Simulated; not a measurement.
## Ni3Si: 7 runs along one coordinate

System: Ni3Si (4 atoms in the cell).
Method: DFT PBE, scalar-relativistic, plane waves, PAW, no spin polarisation.

The 7 runs differ only in the geometry, by an even scaling of the cell at fixed fractional positions. The structure comes from a database or a generator, so it may or may not be a known phase.

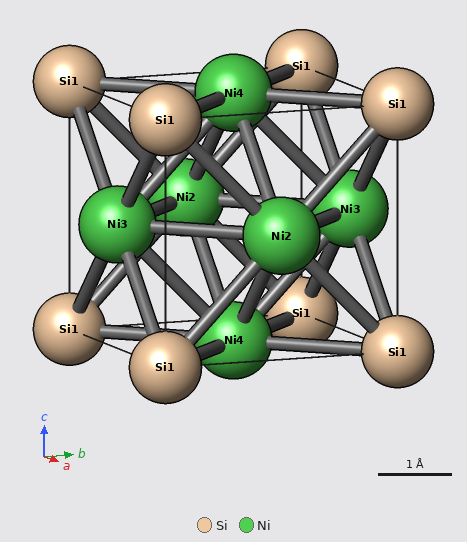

Figure 1. The structure of run 4 (ball-and-stick view of the cell of the calculation, seen slightly off an axis; atoms are numbered from 1 in the order of the input).

## Input of run 4
```yaml
crystal:
  lattice:
    - [3.4708896229, 0.0, 0.0]
    - [0.0, 3.4708896229, 0.0]
    - [0.0, 0.0, 3.4708896229]
  atoms:
    - { symbol: Si, position: [0.0, 0.0, 0.0] }
    - { symbol: Ni, position: [0.0, 0.5, 0.5] }
    - { symbol: Ni, position: [0.5, 0.0, 0.5] }
    - { symbol: Ni, position: [0.5, 0.5, 0.0] }
basis:
  ecutwfc: 420
kpoints:
  mp_grid: { grid: [14, 14, 14] }
hamiltonian:
  xc: pbe
scf:
  occupations: { method: gaussian, width: 0.1 }
output:
  forces: true
  stress: true
  eigenvalues: true
```

Command:
```bash
dft run input.yaml --threads 1 --pin off --max-ram 2560MiB --backend cpu --events-out ev --progress --plain --runs-dir out
```

Lattice vectors (Å) and fractional positions of run 4:
```
   3.470890    0.000000    0.000000
   0.000000    3.470890    0.000000
   0.000000    0.000000    3.470890
Si  0.000000  0.000000  0.000000
Ni  0.000000  0.500000  0.500000
Ni  0.500000  0.000000  0.500000
Ni  0.500000  0.500000  0.000000
```

Run 3 differs from it as follows:
```diff
-    - [3.4708896229, 0.0, 0.0]
-    - [0.0, 3.4708896229, 0.0]
-    - [0.0, 0.0, 3.4708896229]
+    - [3.4347318932, 0.0, 0.0]
+    - [0.0, 3.4347318932, 0.0]
+    - [0.0, 0.0, 3.4347318932]
```

## Results, with one run withheld

| run | volume per atom (Å³) | free energy per atom, from the lowest run given (meV) | pressure (GPa) |
| --- | --- | --- | --- |
| 1 | 9.484 | 125.85 | 36.92 |
| 2 | 9.807 | 63.54 | 25.18 |
| 3 | 10.130 | ? | ? |
| 4 | 10.454 | 0.74 | 6.99 |
| 5 | 11.100 | 0.00 | −5.89 |
| 6 | 11.423 | 17.01 | −10.83 |
| 7 | 11.855 | 53.67 | −16.21 |

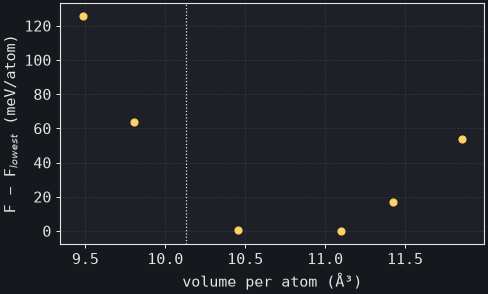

Figure 2. Free energy per atom of the runs given; the dotted line marks run 3.

What should run 3 give?

A cubic polynomial in V^(−2/3) (the Birch–Murnaghan form), fitted to the 6 runs given, misses them by at most 0.03 meV per atom. With x = V^(−2/3) − 0.20684 Å⁻², it reads F = −4.7155 + 1449.3 x + 3.8807e+05 x² + 7.2129e+05 x³ (meV per atom). At run 3 it gives 23.01 meV per atom, and the run itself gives 22.99. The slope of the fit gives a pressure −dF/dV of 15.30 GPa there, and the run prints 15.30 GPa. The fit has its minimum at 10.777 Å³ per atom, where V d²F/dV² gives 213 GPa: the bulk modulus at this level, since symmetry fixes the shape and the positions.

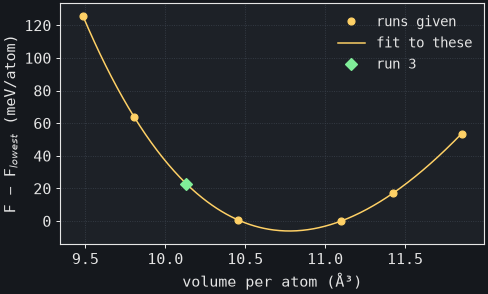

Figure 3. The fit and the withheld run.

## Output, shortened to warnings, some set-up lines, iterations and results (run 3)
```
Basis set: ecut = 420 eV, 751 PW (Γ), exchange–correlation on 48×48×48 points (8 copies of the dense FFT grid, shifted against one another)
Symmetry: 48 space group operations
k-points: 120 of 2744
Initial density: superposition of atomic densities (neutral atoms: chi_scale 0, normalization atom), corrected by the library's trained network
[...]
SCF iter   1: F=—  HF=-18156.689913 eV  |F-HF|=—  |Δ(HF+E_count)|=         —  Δρ=3.41e-3  dr2=3.37e-3  ethr=1.77e-3  ⟨swp⟩=5.2  Hψ=15112  notcnv=0
SCF iter   2: F=—  HF=-18156.689766 eV  |F-HF|=—  |Δ(HF+E_count)|=   1.47e-4  Δρ=2.04e-3  dr2=1.35e-3  ethr=5.80e-6  ⟨swp⟩=2.0  Hψ=8103  notcnv=0
SCF iter   3: F=—  HF=-18156.689513 eV  |F-HF|=—  |Δ(HF+E_count)|=   2.53e-4  Δρ=6.70e-4  dr2=1.91e-4  ethr=2.32e-6  ⟨swp⟩=2.1  Hψ=5666  notcnv=0
SCF iter   4: F=—  HF=-18156.689483 eV  |F-HF|=—  |Δ(HF+E_count)|=   3.01e-5  Δρ=2.88e-4  dr2=5.34e-5  ethr=3.29e-7  ⟨swp⟩=1.3  Hψ=4353  notcnv=0
SCF iter   5: F=—  HF=-18156.689463 eV  |F-HF|=—  |Δ(HF+E_count)|=   2.05e-5  Δρ=1.96e-4  dr2=1.26e-5  ethr=9.20e-8  ⟨swp⟩=2.1  Hψ=5412  notcnv=0
SCF iter   6: F=—  HF=-18156.689460 eV  |F-HF|=—  |Δ(HF+E_count)|=   2.25e-6  Δρ=2.04e-5  dr2=1.83e-7  ethr=2.18e-8  ⟨swp⟩=2.2  Hψ=5546  notcnv=0
SCF iter   7: F=-18156.689460 eV  HF=-18156.689460 eV  |F-HF|=7.30e-8  |Δ(HF+E_count)|=   1.73e-8  Δρ=1.59e-5  dr2=7.85e-8  ethr=1.72e-10  ⟨swp⟩=7.3  Hψ=18555  notcnv=0
SCF 1 converged in 7 iterations: F = -18156.689460 eV  dr2 = 7.85e-8
SCF converged after 7 iterations
Free energy (F): -18156.689460 eV
Harris-Foulkes:  -18156.689460 eV  (|F-HF|=7.30e-8)
Internal energy: -18156.679816 eV  (E = F + TS)
E sigma→0 (E₀):  -18156.684638 eV
Entropy (-TS):   -0.009645 eV (-2.411 meV/atom)
Fermi energy:    18.897899 eV
--- Per-component energies (eV) ---
  E_band       = -774.995663
  E_kinetic    = 901.710097
  E_local      = -11341.755439  (includes V_loc(G=0)·N_el)
  E_nonlocal   = 1930.368138
  E_hartree    = 4848.474795
  E_xc         = -315.901135
  E_vxc        = -383.418386  (∫ρ·V_xc dr)
  E_paw        = -5402.191258  (= ΣΔE_a)
  E_vpaw       = -1578.887724  (= ΣTr[D̂ρ^β])
  E_aug_tail   = 0.001515  (compensation charges beyond the density's cutoff)
  E_ewald      = -8777.386528
  E_smearing   = -0.009645  (= −TS)
  E_closure    = -0.000000  (closes the sum)
  Σ components = -18156.689460   (vs F -18156.689460, Δ=0.00e0)
--- Forces (eV/Å), atoms counted from 1 ---
  atom   1  Si    -0.00000000    -0.00000000    -0.00000000
  atom   2  Ni     0.00000000     0.00000000    -0.00000000
  atom   3  Ni     0.00000000    -0.00000000     0.00000000
  atom   4  Ni     0.00000000     0.00000000     0.00000000
  max |Σ_I F_I| component: 2.55e-28 eV/Å
--- Stress (GPa, compression-positive) ---
       15.301252       0.000000      -0.000000
        0.000000      15.301252       0.000000
        0.000000       0.000000      15.301252
  P = ⅓ Tr σ = 15.3013 GPa (153.013 kbar)
```

Notes: The run has no spin polarisation, so a magnetic state may lie lower.

Cost: 7 timed runs behind this (PBE single point; inputs of 4 atoms) took 8.2 to 12 s of wall time each (median 8.5 s), on one thread of Arm Neoverse V1. The hosts were shared, so the times are rough. The program was a development build.
